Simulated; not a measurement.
# W: 5 runs along one coordinate

System: W (8 atoms in the cell).
Method: DFT r2SCAN, scalar-relativistic, plane waves, PAW, no spin polarisation.

The 5 runs differ only in the geometry, by a strain of the cell at fixed fractional positions. Against run 3, the strain is εyy = −0.01 η, εyz = η and εzz = −0.01 η. The structure derives from an entry of the Crystallography Open Database.

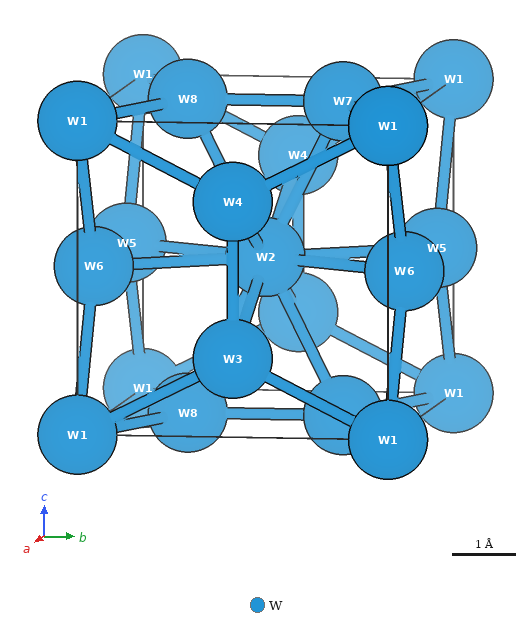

Figure 1. The structure of run 3 (ball-and-stick view of the cell of the calculation, seen slightly off an axis; atoms are numbered from 1 in the order of the input).

## Input of run 3
```yaml
crystal:
  lattice:
    - [5.0530320343, 0.0, 0.0]
    - [0.0, 5.0530320343, 0.0378977403]
    - [0.0, 0.0378977403, 5.0530320343]
  atoms:
    - { symbol: W, position: [0.0, 0.0, 0.0] }
    - { symbol: W, position: [0.5, 0.5, 0.5] }
    - { symbol: W, position: [0.0, 0.5, 0.25] }
    - { symbol: W, position: [0.0, 0.5, 0.75] }
    - { symbol: W, position: [0.25, 0.0, 0.5] }
    - { symbol: W, position: [0.75, 0.0, 0.5] }
    - { symbol: W, position: [0.5, 0.75, 0.0] }
    - { symbol: W, position: [0.5, 0.25, 0.0] }
basis:
  ecutwfc: 500
kpoints:
  mp_grid: { grid: [8, 8, 8] }
hamiltonian:
  xc: r2scan
scf:
  occupations: { method: gaussian, width: 0.15 }
output:
  forces: true
  stress: true
  eigenvalues: true
```

Command:
```bash
dft run input.yaml --threads 2 --pin off --max-ram 5120MiB --backend cpu --events-out ev --progress --plain --runs-dir out
```

Run 4 differs from it as follows:
```diff
-    - [0.0, 5.0530320343, 0.0378977403]
-    - [0.0, 0.0378977403, 5.0530320343]
+    - [0.0, 5.0530320343, 0.0947443506]
+    - [0.0, 0.0947443506, 5.0530320343]
```

## Results, with one run withheld

```tsv
run	strain parameter η (%)	free energy per atom, from the lowest run given (meV)	pressure (GPa)
1	−3.7502	18.09	0.60
2	−2.2501	3.62	0.16
3	0.0000	0.00	0.05
4	1.1251	?	?
5	1.8751	13.56	0.46
```

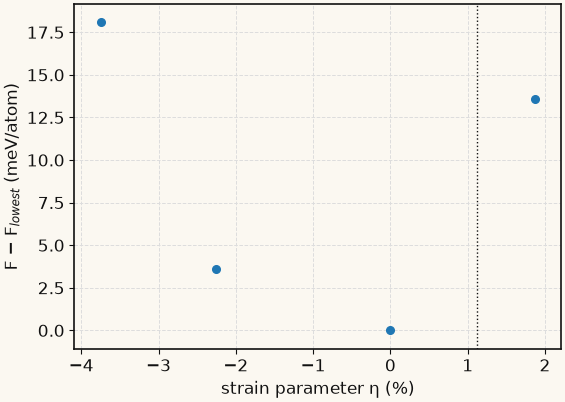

Figure 2. Free energy per atom of the runs given; the dotted line marks run 4.

Fit the runs given and predict run 4.

A quadratic polynomial in the coordinate, fitted to the 4 runs given, misses them by under 0.01 meV per atom. With x = η + 1.0313, it reads F = −1.0346 − 1.2071 x + 2.1431 x² (meV per atom). At run 4 it gives 6.33 meV per atom, and the run itself gives 6.33. The fit has its minimum at η = −0.7497 %.

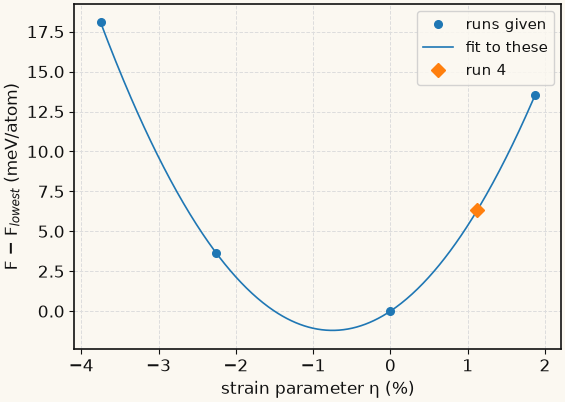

Figure 3. The fit and the withheld run.

## Output, shortened to warnings, some set-up lines, iterations and results (run 4)
```
Basis set: ecut = 500 eV, 3251 PW (Γ), exchange–correlation on 160×160×160 points (64 copies of the dense FFT grid, shifted against one another)
Symmetry: 8 space group operations
k-points: 105 of 512
Initial density: superposition of atomic densities (neutral atoms: chi_scale 0, normalization atom), corrected by the library's trained network
[...]
SCF iter   1: F=—  HF=-83177.327712 eV  |F-HF|=—  |Δ(HF+E_count)|=         —  Δρ=7.62e-3  dr2=2.97e-2  dr2_τ=3.90e-1  ethr=1.77e-3  ⟨swp⟩=4.4  Hψ=26548  notcnv=0
SCF iter   2: F=—  HF=-83177.463763 eV  |F-HF|=—  |Δ(HF+E_count)|=   1.36e-1  Δρ=5.07e-3  dr2=1.09e-2  dr2_τ=1.62e-3  ethr=2.65e-5  ⟨swp⟩=2.9  Hψ=14404  notcnv=0  defer=3
SCF iter   3: F=—  HF=-83177.471341 eV  |F-HF|=—  |Δ(HF+E_count)|=   7.58e-3  Δρ=4.93e-4  dr2=3.05e-4  dr2_τ=2.48e-4  ethr=9.73e-6  ⟨swp⟩=2.0  Hψ=9316  notcnv=0  defer=3
SCF iter   4: F=—  HF=-83177.471434 eV  |F-HF|=—  |Δ(HF+E_count)|=   9.30e-5  Δρ=2.19e-4  dr2=4.09e-5  dr2_τ=8.46e-6  ethr=2.72e-7  ⟨swp⟩=2.0  Hψ=9371  notcnv=0  defer=3
SCF iter   5: F=—  HF=-83177.471437 eV  |F-HF|=—  |Δ(HF+E_count)|=   3.28e-6  Δρ=6.75e-5  dr2=5.53e-6  dr2_τ=1.38e-6  ethr=3.65e-8  ⟨swp⟩=2.0  Hψ=9267  notcnv=0  defer=3
SCF iter   6: F=—  HF=-83177.471439 eV  |F-HF|=—  |Δ(HF+E_count)|=   1.51e-6  Δρ=2.20e-5  dr2=4.87e-7  dr2_τ=4.00e-8  ethr=4.94e-9  ⟨swp⟩=2.0  Hψ=9070  notcnv=0  defer=3
SCF iter   7: F=-83177.471439 eV  HF=-83177.471439 eV  |F-HF|=2.26e-8  |Δ(HF+E_count)|=   1.47e-7  Δρ=5.90e-6  dr2=4.95e-8  dr2_τ=4.49e-9  ethr=8.93e-11  ⟨swp⟩=10.4  Hψ=28395 …
SCF 1 converged in 7 iterations: F = -83177.471439 eV  dr2 = 4.95e-8
SCF converged after 7 iterations
Free energy (F): -83177.471439 eV
Harris-Foulkes:  -83177.471439 eV  (|F-HF|=2.26e-8)
Internal energy: -83177.447882 eV  (E = F + TS)
E sigma→0 (E₀):  -83177.459660 eV
Entropy (-TS):   -0.023557 eV (-2.945 meV/atom)
Fermi energy:    21.845934 eV
--- Per-component energies (eV) ---
  E_band       = -814.726769
  E_kinetic    = 3603.875023
  E_local      = -4951.442437  (includes V_loc(G=0)·N_el)
  E_nonlocal   = 9.486693
  E_hartree    = 1779.927808
  E_xc         = -1991.899042
  E_vxc        = -2078.551911  (∫ρ·V_xc dr)
  E_paw        = -68745.209514  (= ΣΔE_a)
  E_vpaw       = -1065.254683  (= ΣTr[D̂ρ^β])
  E_aug_tail   = -0.000382  (compensation charges beyond the density's cutoff)
  E_vtau       = 107.302708  (kinetic-family band-sum trace: ∫τ·v_τ [+ j·A + Jᵃ·Aᵃ] dr)
  E_ewald      = -12877.482442
  E_core_change = -4.703590  (= ΣΔE_core)
  E_smearing   = -0.023557  (= −TS)
  E_closure    = -0.000000  (closes the sum)
  Σ components = -83177.471439   (vs F -83177.471439, Δ=0.00e0)
--- Forces (eV/Å), atoms counted from 1 ---
  atom   1  W     -0.00000000    -0.00000000     0.00000000
  atom   2  W      0.00000000     0.00000000     0.00000000
  atom   3  W     -0.00000000     0.04774495     0.00716117
  atom   4  W     -0.00000000    -0.04774495    -0.00716117
  atom   5  W      0.00000000     0.00000000    -0.00000000
  atom   6  W      0.00000000    -0.00000000     0.00000000
  atom   7  W      0.00000000     0.00716117     0.04774495
  atom   8  W     -0.00000000    -0.00716117    -0.04774495
  max |Σ_I F_I| component: 8.67e-18 eV/Å
--- Stress (GPa, compression-positive) ---
        0.030498      -0.000000      -0.000000
       -0.000000       0.351988      -3.981750
       -0.000000      -3.981750       0.351988
  P = ⅓ Tr σ = 0.2448 GPa (2.448 kbar)
```

Notes: Spin–orbit coupling is left out, which matters for W.

Cost: 5 timed runs behind this (r2SCAN single point; inputs of 8 atoms) took 92 s to 1.7 min of wall time each (median 95 s), on 2 threads of Intel Xeon at 2.5 GHz (Skylake/Cascade Lake). The hosts were shared with other jobs. The program was a development build.
